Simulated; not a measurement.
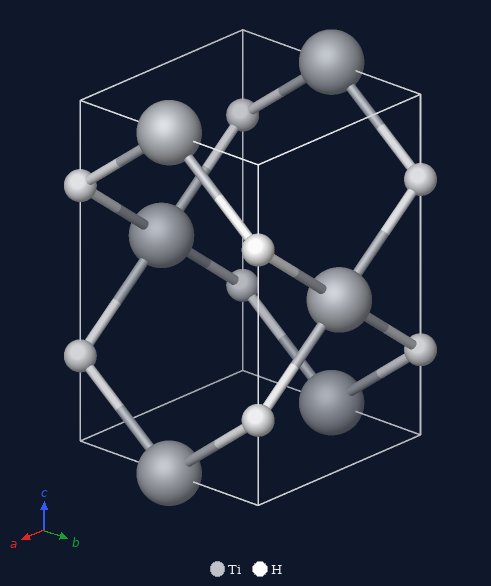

The image is a ball-and-stick drawing of a crystal, viewed from a general direction. The parallelepiped is the conventional unit cell.

Connected in the drawing: H–Ti up to 2.43 Å (cut-off distances).

Q: What ratio of elements does the structure have?

A: TiH. The cell holds 2 Ti, 2 H, counting shared atoms by their share.

Q: Which of the Bravais lattices applies?

A: Primitive tetragonal.

Q: Space group?

A: P4_2/mmc (No. 131), with Ti on 2c and H on 2e.

Q: What is the coordination of Ti?

A: Each Ti has four H in a distorted square planar arrangement. Some metal-metal contacts may not be counted.

Q: What kind of network do the bonds form?

A: The bonds build a three-dimensional framework.

The structure was taken from a structure listed in the Materials Project. It was relaxed at fixed volume with DFT PBE, scalar-relativistic, plane waves, PAW.

At this level of theory the cell isn't at rest (stretched, at -10 GPa), so its distances can differ from those at equilibrium, the more so the softer the solid.

Cost: the PBE fixed-volume relaxation behind this (4 atoms in its input) needed 23 s of wall time on one thread of Intel Xeon Platinum 8488C (Sapphire Rapids), with a peak memory of 0.54 GiB. The host was shared, and the program was a development build.
